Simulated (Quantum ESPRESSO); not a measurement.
**Electronic-structure run, with input and output: Cr (part 4 of 4)**

The same run, continued: Cr (2 atoms in the cell); Kohn-Sham DFT of a periodic cell, PBEsol, spin-orbit coupling, PseudoDojo 0.4 FR PBEsol standard (Quantum ESPRESSO 7.5); cutoff 1278.93 eV, 9×9×5 k-mesh, fermi-dirac of 0.05 eV, non-collinear spins. The structure derives from a Materials Project entry.

Geometry of the input (Å; fractional positions):
```
1.1471  -2.4670  0.0000
1.1471  2.4670  0.0000
0.0000  0.0000  4.0643
Cr 0.8705  0.1295  0.7500
Cr 0.1295  0.8705  0.2500
```

## Output, continued
```
   -51.8431 -51.8431 -51.7303 -51.7303 -24.0003 -24.0003 -23.7642 -23.7642
   -23.0782 -23.0782 -22.7826 -22.7826 -22.6248 -22.6248 -22.5088 -22.5088
    14.2993  14.2994  16.7125  16.7126  16.8741  16.8741  17.2627  17.2627
    17.8793  17.8793  18.3457  18.3457  20.3096  20.3096  20.5855  20.5855
    21.2435  21.2435  21.3990  21.3990  22.0206  22.0206  25.1891  25.1892
    30.2826  30.2827  31.9295  31.9295  34.9575  34.9575  38.6254  38.6254

          k =-0.2050-0.4767 0.4166 (  2397 PWs)   bands (ev):

   -51.8084 -51.8084 -51.7653 -51.7653 -23.9514 -23.9514 -23.8600 -23.8600
   -22.9720 -22.9720 -22.8624 -22.8624 -22.5830 -22.5830 -22.5284 -22.5284
    15.0037  15.0038  16.0090  16.0090  17.1606  17.1606  17.4925  17.4926
    17.6585  17.6585  18.0106  18.0106  20.4189  20.4189  20.6787  20.6787
    21.3666  21.3666  21.5880  21.5880  22.0576  22.0576  23.0975  23.0975
    31.5947  31.5948  33.1550  33.1551  35.4974  35.4974  39.0032  39.0032

          k =-0.0000-0.3813 0.0000 (  2380 PWs)   bands (ev):

   -51.9034 -51.9034 -51.7350 -51.7350 -24.0311 -24.0311 -23.6406 -23.6405
   -23.1413 -23.1412 -22.6721 -22.6721 -22.5173 -22.5173 -22.3981 -22.3981
    13.0460  13.0460  16.0969  16.0969  16.8196  16.8196  17.7568  17.7569
    18.0521  18.0521  18.5561  18.5561  20.4015  20.4015  20.6117  20.6118
    21.0263  21.0263  21.2930  21.2930  22.0649  22.0649  25.5275  25.5276
    29.1113  29.1114  31.1621  31.1621  37.4054  37.4054  39.4463  39.4463

          k =-0.0000-0.3813 0.2083 (  2392 PWs)   bands (ev):

   -51.8875 -51.8874 -51.7512 -51.7512 -24.0029 -24.0028 -23.6863 -23.6863
   -23.0876 -23.0876 -22.7138 -22.7137 -22.5071 -22.5071 -22.4041 -22.4041
    13.3824  13.3825  16.1573  16.1573  16.9600  16.9601  17.3731  17.3731
    17.9445  17.9446  18.4188  18.4189  20.4496  20.4497  20.5055  20.5055
    21.0827  21.0827  21.3014  21.3014  22.1139  22.1139  24.1567  24.1567
    30.9754  30.9755  31.8431  31.8431  36.0744  36.0744  40.7443  40.7443

          k =-0.0000-0.3813 0.4166 (  2381 PWs)   bands (ev):

   -51.8456 -51.8456 -51.7936 -51.7935 -23.9189 -23.9189 -23.7976 -23.7976
   -22.9601 -22.9600 -22.8204 -22.8204 -22.4747 -22.4747 -22.4322 -22.4322
    14.3214  14.3215  15.5737  15.5737  17.0779  17.0780  17.4636  17.4636
    17.5244  17.5245  18.0513  18.0514  20.5057  20.5057  20.7303  20.7303
    21.0292  21.0292  21.7296  21.7296  22.0380  22.0380  22.3477  22.3477
    32.7747  32.7748  34.3494  34.3494  34.9229  34.9229  38.7185  38.7185

          k = 1.2302-0.0000 0.0000 (  2399 PWs)   bands (ev):

   -51.6888 -51.6887 -51.6148 -51.6148 -24.0790 -24.0790 -24.0551 -24.0551
   -23.1206 -23.1206 -23.0830 -23.0830 -22.9657 -22.9657 -22.7161 -22.7161
    16.2123  16.2123  16.3736  16.3737  16.5571  16.5571  17.8230  17.8230
    18.0396  18.0396  19.3074  19.3074  20.1117  20.1117  21.0596  21.0596
    21.5517  21.5517  21.7414  21.7414  25.7362  25.7362  25.9614  25.9615
    29.5813  29.5813  33.3133  33.3133  33.6354  33.6354  34.3570  34.3571

          k = 1.2302-0.0000 0.2083 (  2388 PWs)   bands (ev):

   -51.6817 -51.6817 -51.6219 -51.6218 -24.0866 -24.0866 -24.0629 -24.0629
   -23.1828 -23.1828 -23.1136 -23.1136 -22.8755 -22.8754 -22.6952 -22.6952
    16.3011  16.3011  16.5457  16.5458  16.6072  16.6072  17.2930  17.2930
    18.4087  18.4087  19.1341  19.1341  20.1673  20.1673  20.7067  20.7067
    21.6821  21.6821  21.7917  21.7918  26.1538  26.1538  26.2467  26.2467
    29.4198  29.4199  31.2577  31.2577  32.5535  32.5535  34.0705  34.0705

          k = 1.2302-0.0000 0.4166 (  2395 PWs)   bands (ev):

   -51.6632 -51.6631 -51.6403 -51.6403 -24.1028 -24.1028 -24.0712 -24.0712
   -23.2433 -23.2433 -23.1478 -23.1478 -22.7670 -22.7670 -22.6794 -22.6794
    16.3699  16.3699  16.5623  16.5624  16.9953  16.9953  17.2015  17.2015
    18.3152  18.3153  18.6001  18.6001  20.3292  20.3293  20.4666  20.4666
    21.7827  21.7828  21.8423  21.8423  26.7950  26.7951  27.1738  27.1738
    28.7369  28.7370  29.4290  29.4290  32.0226  32.0226  32.8339  32.8339

          k = 1.4353 0.0953 0.0000 (  2401 PWs)   bands (ev):

   -51.7428 -51.7428 -51.6815 -51.6815 -23.9915 -23.9915 -23.9173 -23.9173
   -23.0389 -23.0389 -22.9656 -22.9656 -22.8589 -22.8589 -22.7568 -22.7568
    16.3215  16.3215  16.7021  16.7022  16.7165  16.7165  17.2333  17.2333
    17.7713  17.7713  19.3644  19.3644  19.4928  19.4928  20.9946  20.9946
    21.4051  21.4051  21.7313  21.7313  23.8251  23.8252  25.9089  25.9090
    31.5525  31.5525  31.8021  31.8021  33.1698  33.1699  33.8842  33.8842

          k = 1.4353 0.0953 0.2083 (  2402 PWs)   bands (ev):

   -51.7369 -51.7369 -51.6873 -51.6873 -24.0051 -24.0050 -23.9426 -23.9426
   -23.0790 -23.0790 -22.9639 -22.9639 -22.8258 -22.8258 -22.7080 -22.7079
    16.2086  16.2086  16.5281  16.5282  17.0511  17.0512  17.3881  17.3881
    17.6702  17.6703  18.9663  18.9664  19.8124  19.8124  20.9729  20.9729
    21.4666  21.4666  21.7345  21.7345  23.9206  23.9206  25.8765  25.8766
    29.4326  29.4327  31.6103  31.6103  33.6303  33.6303  34.9200  34.9200

          k = 1.4353 0.0953 0.4166 (  2400 PWs)   bands (ev):

   -51.7215 -51.7215 -51.7026 -51.7025 -24.0214 -24.0214 -23.9871 -23.9871
   -23.1031 -23.1031 -23.0005 -23.0005 -22.7431 -22.7431 -22.6615 -22.6615
    16.1707  16.1707  16.3575  16.3576  17.2828  17.2828  17.4210  17.4211
    17.9668  17.9669  18.4982  18.4983  20.0697  20.0697  20.5275  20.5276
    21.7620  21.7620  21.9358  21.9358  24.3206  24.3206  25.2366  25.2366
    28.8329  28.8330  29.8151  29.8152  34.7717  34.7717  36.2328  36.2329

          k =-0.2050-0.6673 0.0000 (  2395 PWs)   bands (ev):

   -51.8109 -51.8109 -51.7297 -51.7297 -23.9827 -23.9827 -23.8303 -23.8303
   -23.1012 -23.1012 -22.8692 -22.8692 -22.6562 -22.6562 -22.5561 -22.5561
    15.3680  15.3681  16.4033  16.4033  17.0329  17.0329  17.1012  17.1012
    17.7690  17.7690  18.2930  18.2930  20.0044  20.0044  21.1228  21.1228
    21.6574  21.6574  22.0950  22.0950  22.4682  22.4682  26.2793  26.2794
    29.4096  29.4096  30.6571  30.6571  34.1609  34.1609  35.0566  35.0566

          k =-0.2050-0.6673 0.2083 (  2398 PWs)   bands (ev):

   -51.8031 -51.8031 -51.7375 -51.7374 -23.9965 -23.9964 -23.8719 -23.8719
   -23.0616 -23.0616 -22.8822 -22.8822 -22.6338 -22.6338 -22.5449 -22.5449
    15.3156  15.3157  16.3109  16.3110  16.7473  16.7473  17.6331  17.6332
    17.8644  17.8644  18.2417  18.2418  20.1862  20.1862  21.1903  21.1903
    21.6760  21.6760  21.8460  21.8460  22.4619  22.4620  25.3904  25.3905
    28.6920  28.6920  32.2636  32.2637  33.0180  33.0180  37.1367  37.1368

          k =-0.2050-0.6673 0.4166 (  2397 PWs)   bands (ev):

   -51.7828 -51.7828 -51.7577 -51.7577 -24.0006 -24.0006 -23.9513 -23.9513
   -22.9903 -22.9903 -22.9157 -22.9157 -22.5863 -22.5863 -22.5389 -22.5388
    15.3998  15.3998  15.7952  15.7952  17.0519  17.0519  17.5390  17.5390
    18.2560  18.2560  18.3442  18.3442  20.6131  20.6131  21.0502  21.0502
    21.7802  21.7802  21.8839  21.8839  22.4467  22.4467  23.5619  23.5619
    29.2489  29.2489  30.5090  30.5090  36.3364  36.3364  38.4561  38.4562

          k =-0.0000-0.5720 0.0000 (  2392 PWs)   bands (ev):

   -51.8561 -51.8561 -51.7430 -51.7430 -23.9988 -23.9988 -23.7626 -23.7625
   -23.1428 -23.1428 -22.8070 -22.8070 -22.5440 -22.5440 -22.4319 -22.4319
    14.3991  14.3991  16.1817  16.1817  17.0185  17.0185  17.4034  17.4034
    17.8349  17.8349  17.9510  17.9510  20.3203  20.3203  21.2360  21.2360
    21.4073  21.4073  21.8107  21.8107  22.2627  22.2627  27.2659  27.2660
    27.8004  27.8004  30.1518  30.1518  35.0319  35.0320  36.3005  36.3006

          k =-0.0000-0.5720 0.2083 (  2396 PWs)   bands (ev):

   -51.8453 -51.8453 -51.7538 -51.7538 -24.0023 -24.0022 -23.8097 -23.8097
   -23.0879 -23.0879 -22.8257 -22.8257 -22.5270 -22.5270 -22.4310 -22.4310
    14.5210  14.5210  16.2064  16.2065  16.7519  16.7519  17.4875  17.4875
    17.7642  17.7642  18.2402  18.2402  20.4248  20.4248  21.2114  21.2114
    21.5063  21.5063  21.6027  21.6027  22.2255  22.2255  25.1150  25.1151
    28.9416  28.9416  32.0258  32.0259  33.3396  33.3396  38.1620  38.1620

          k =-0.0000-0.5720 0.4166 (  2396 PWs)   bands (ev):

   -51.8171 -51.8171 -51.7821 -51.7821 -23.9813 -23.9813 -23.9069 -23.9069
   -22.9770 -22.9770 -22.8820 -22.8820 -22.4856 -22.4856 -22.4453 -22.4453
    14.9397  14.9398  15.6486  15.6487  16.8661  16.8661  17.2465  17.2465
    18.1862  18.1863  18.4129  18.4129  20.7252  20.7252  21.1620  21.1620
    21.5717  21.5717  21.7606  21.7606  22.0443  22.0443  22.9535  22.9535
    30.0943  30.0943  31.5565  31.5566  35.4144  35.4145  38.4497  38.4498

          k = 1.6403 0.0000 0.0000 (  2402 PWs)   bands (ev):

   -51.7831 -51.7830 -51.7447 -51.7446 -23.9572 -23.9571 -23.8916 -23.8916
   -23.0604 -23.0603 -22.9411 -22.9411 -22.6625 -22.6625 -22.5753 -22.5753
    16.0339  16.0339  16.3013  16.3014  16.9185  16.9185  17.0266  17.0266
    17.6614  17.6614  18.4188  18.4188  19.8697  19.8698  21.4599  21.4599
    21.8031  21.8031  22.1513  22.1513  23.9094  23.9095  23.9633  23.9634
    31.7438  31.7438  31.8137  31.8138  32.1866  32.1866  32.5656  32.5657

          k = 1.6403 0.0000 0.2083 (  2405 PWs)   bands (ev):

   -51.7793 -51.7793 -51.7483 -51.7482 -23.9821 -23.9820 -23.9314 -23.9313
   -23.0351 -23.0351 -22.9362 -22.9362 -22.6327 -22.6327 -22.5645 -22.5644
    15.8038  15.8039  15.9601  15.9601  16.7339  16.7339  17.5889  17.5890
    18.2230  18.2231  18.2296  18.2296  20.1670  20.1671  21.5814  21.5814
    21.7654  21.7654  21.9178  21.9178  23.6712  23.6713  23.7727  23.7727
    29.8464  29.8464  30.0368  30.0368  34.7769  34.7769  34.9708  34.9709

          k = 1.6403 0.0000 0.4166 (  2399 PWs)   bands (ev):

   -51.7696 -51.7696 -51.7578 -51.7577 -24.0158 -24.0158 -23.9942 -23.9942
   -22.9946 -22.9946 -22.9368 -22.9368 -22.5849 -22.5849 -22.5452 -22.5452
    15.4957  15.4958  15.6205  15.6205  16.9533  16.9533  17.4727  17.4727
    18.6622  18.6622  18.8035  18.8035  20.7105  20.7105  21.2084  21.2085
    21.8627  21.8627  22.0466  22.0466  23.1045  23.1046  23.2558  23.2558
    28.8102  28.8103  28.8965  28.8965  37.4420  37.4420  37.4923  37.4923

          k =-0.0000-0.7627 0.0000 (  2422 PWs)   bands (ev):

   -51.8120 -51.8119 -51.7614 -51.7614 -23.9662 -23.9662 -23.8681 -23.8680
   -23.0921 -23.0921 -22.9307 -22.9307 -22.5599 -22.5599 -22.4551 -22.4551
    15.4667  15.4667  16.0442  16.0442  17.0064  17.0064  17.1278  17.1279
    17.6561  17.6561  18.1324  18.1324  20.1618  20.1619  21.6704  21.6704
    22.1685  22.1685  22.3609  22.3610  22.5607  22.5607  24.5992  24.5993
    30.1839  30.1839  31.1339  31.1339  32.6070  32.6071  33.3192  33.3192

          k =-0.0000-0.7627 0.2083 (  2396 PWs)   bands (ev):

   -51.8071 -51.8071 -51.7662 -51.7661 -23.9916 -23.9915 -23.9134 -23.9133
   -23.0489 -23.0488 -22.9227 -22.9227 -22.5362 -22.5362 -22.4529 -22.4529
    15.3163  15.3163  15.7770  15.7770  16.6126  16.6126  17.3677  17.3677
    18.3801  18.3801  18.4751  18.4751  20.3343  20.3343  21.7219  21.7219
    22.0115  22.0115  22.2175  22.2175  22.3335  22.3335  24.0415  24.0416
    28.9565  28.9565  30.8078  30.8078  33.4266  33.4266  35.5673  35.5673

          k =-0.0000-0.7627 0.4166 (  2403 PWs)   bands (ev):

   -51.7943 -51.7943 -51.7787 -51.7787 -24.0194 -24.0193 -23.9899 -23.9899
   -22.9735 -22.9735 -22.9273 -22.9273 -22.4881 -22.4881 -22.4570 -22.4570
    15.1544  15.1544  15.3610  15.3610  16.6953  16.6953  17.1263  17.1263
    19.3050  19.3051  19.4425  19.4425  20.8099  20.8099  21.4535  21.4535
    21.8621  21.8621  21.9651  21.9651  22.0464  22.0464  22.7036  22.7036
    28.7126  28.7126  29.4015  29.4015  36.3186  36.3186  37.4896  37.4896

     the Fermi energy is    19.5808 ev

!    total energy              =    -355.51905870 Ry
     estimated scf accuracy    <          7.3E-11 Ry
     smearing contrib. (-TS)   =      -0.00176266 Ry
     internal energy E=F+TS    =    -355.51729604 Ry

     The total energy is F=E-TS. E is the sum of the following terms:
     one-electron contribution =    -110.07430658 Ry
     hartree contribution      =      71.51378478 Ry
     xc contribution           =     -52.28477968 Ry
     ewald contribution        =    -264.67199456 Ry

     total magnetization       =    -0.00    -0.00    -0.00 Bohr mag/cell
     absolute magnetization    =     0.00 Bohr mag/cell

     convergence has been achieved in  17 iterations

     Forces acting on atoms (cartesian axes, Ry/au):

     atom    1 type  1   force =     0.00000000    0.00792166    0.00000000
     atom    2 type  1   force =    -0.00000000   -0.00792166    0.00000000

     Total force =     0.011203     Total SCF correction =     0.000009

     Computing stress (Cartesian axis) and pressure

          total   stress  (Ry/bohr**3)                   (kbar)     P=       -8.47
  -0.00015880   0.00000000   0.00000000          -23.36        0.00        0.00
   0.00000000  -0.00025962   0.00000000            0.00      -38.19        0.00
   0.00000000   0.00000000   0.00024573            0.00        0.00       36.15

=------------------------------------------------------------------------------=
   JOB DONE.
=------------------------------------------------------------------------------=
```

## File pp_potential.out
```
This program is part of the open-source Quantum ESPRESSO suite
     for quantum simulation of materials; please cite
         "P. Giannozzi et al., J. Phys.:Condens. Matter 21 395502 (2009);
         "P. Giannozzi et al., J. Phys.:Condens. Matter 29 465901 (2017);
         "P. Giannozzi et al., J. Chem. Phys. 152 154105 (2020);
          URL
     in publications or presentations arising from this work. More details at

     ./tmp/pwscf.save/

     IMPORTANT: XC functional enforced from input :
     Exchange-correlation= PBESOL
                           (   1   4  10   8   0   0   0)
     Any further DFT definition will be discarded
     Please, verify this is what you really want

     G-vector sticks info
     --------------------
     sticks:   dense  smooth     PW     G-vecs:    dense   smooth      PW
     Sum         601     601    195                19143    19143    3509

     Using Slab Decomposition

     Calling punch_plot, plot_num =  11
     Writing data to file  potential.dat
     Reading data from file  potential.dat

     Writing data to be plotted to file potential.cube
     Plot Type: 3D                     Output format: Gaussian cube

=------------------------------------------------------------------------------=
   JOB DONE.
=------------------------------------------------------------------------------=
```

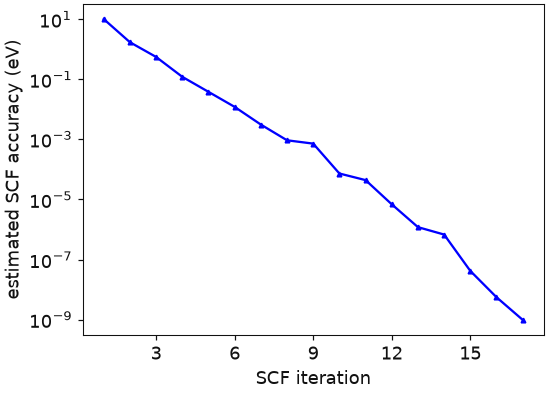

*Convergence of the self-consistent field: estimated SCF accuracy against the iteration.*

The field takes 17 iterations in all.

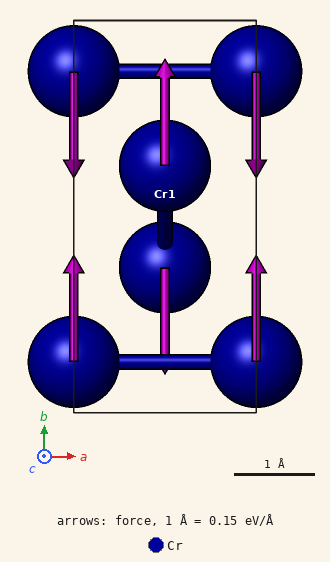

*Forces on the atoms as pink arrows (ball-and-stick view of the cell 2 times as large as that of the calculation, set on its symmetry axes, along the c axis; atoms are numbered from 1 in the order of the input).*

The largest act on Cr1, Cr2 (0.20 eV/Å). The geometry is not a stationary point of this energy.

## Results in brief

- outcome: converged
- space group (tolerance 0.01 Å): Cmcm (63)
- electrons treated: 28
- free energy: −4837.0832 eV
- Fermi energy: 19.581 eV
- gap on the k-point mesh: none (metallic)
- net moment of the cell: 0.00 μB
- integrated absolute moment: 0.00 μB
- pressure: −0.85 GPa
- largest force (length of the vector): 0.204 eV/Å
- hardware: 2 threads of Arm Neoverse V1, 24 GiB of memory available, shared host
- wall time: 5.1 min (CPU time 10 min)
- peak memory: 0.46 GiB

## Notes

Points of doubt noted for this run: coarse mesh.
